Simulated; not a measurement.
TlF

```yaml
crystal:
  lattice:
    - [5.25770, 0.00000, 0.00000]
    - [0.00000, 5.57742, 0.00000]
    - [0.00000, 0.00000, 5.89760]
  atoms:
    - { symbol: Tl, position: [0.00000, 0.00000, 0.00000] }
    - { symbol: Tl, position: [0.50000, 0.50000, 0.00000] }
    - { symbol: Tl, position: [0.50000, 0.00000, 0.50000] }
    - { symbol: Tl, position: [0.00000, 0.50000, 0.50000] }
    - { symbol: F, position: [0.50000, 0.00000, 0.00000] }
    - { symbol: F, position: [0.00000, 0.50000, 0.00000] }
    - { symbol: F, position: [0.00000, 0.00000, 0.50000] }
    - { symbol: F, position: [0.50000, 0.50000, 0.50000] }
```

Space group Fmmm; changed on purpose from its base cell (strain +0.015 along x and y, -0.030 along z, atoms carried along).

The calculation used an electronic-structure code, DFT r2SCAN, scalar-relativistic, plane waves, PAW.

The density is the valence pseudo-density of a PAW calculation; it isn't the true density close to the nuclei.

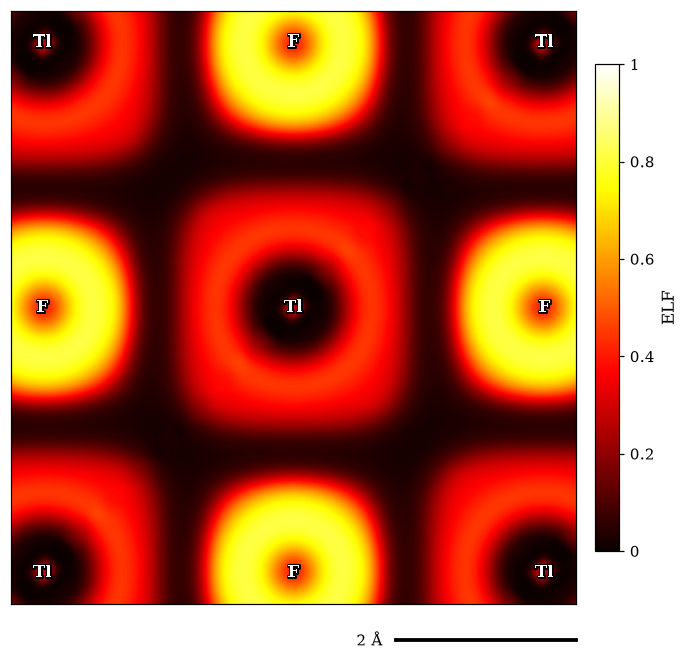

Figure 1. Electron localisation function on the (100) plane of the conventional cell.

> What does the map show?

Atoms in the plane: Tl and F. Tl–F (2.79 Å): the ELF is about 0.10 at the midpoint: no shared electron pair shows on this line. Tl–F (2.95 Å): the ELF is about 0.10 at the midpoint: no shared electron pair shows on this line.

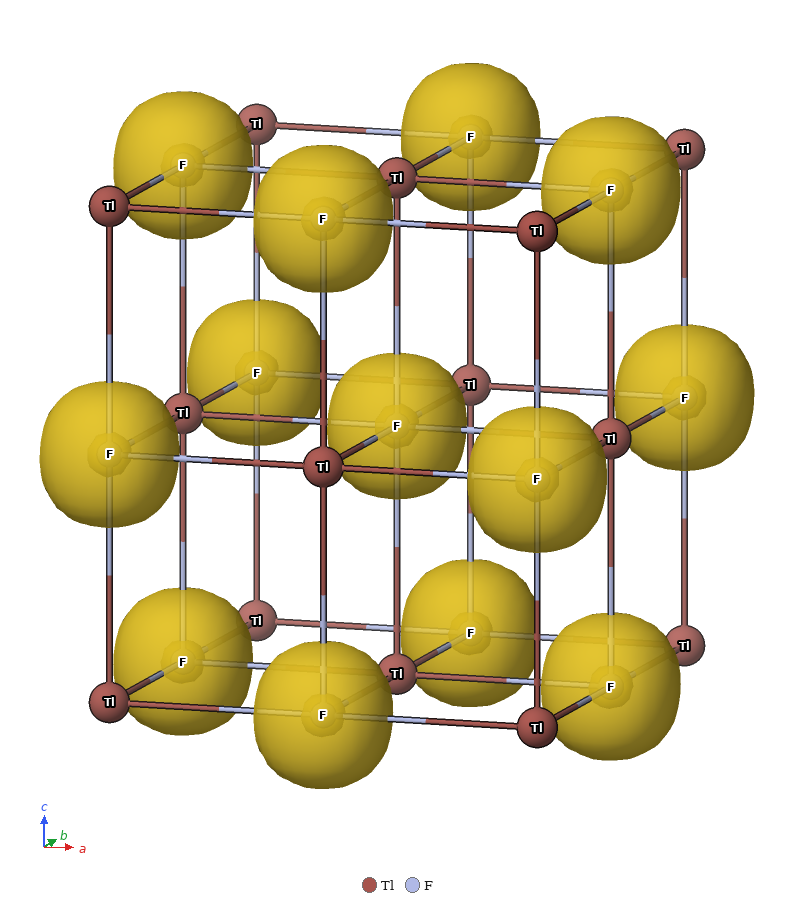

Figure 2. Isosurface of the electron localisation function at 0.65 (yellow), seen slightly off an axis. Core shells and regions of very low density are left out. Sticks mark near contacts.

> Describe the localisation domains.

The ELF exceeds this value in four regions wrapped around F (the valence shell of each), counted in one cell of 8 atoms. Any copies at cell faces, edges or corners count once. Profiles from the grid: Tl–F (2.63 Å): the ELF is about 0.10 at the midpoint; no shared electron pair shows on this line.

> Does the calculation make it a metal, or give it a gap?

It is gapped, with a Kohn–Sham gap of 2.3 eV on the k-point mesh, an upper bound to the gap of this method.

Cost: the r2SCAN single point behind this (2 atoms in its input) took 9.7 s (wall time) on one thread of Arm Neoverse V1, with a peak memory of 0.45 GiB. The command was `dft run input.yaml --threads 1 --pin off --max-ram 2560MiB --backend cpu --events-out ev --progress --plain --runs-dir out`. The host was shared, and the program was a development build.
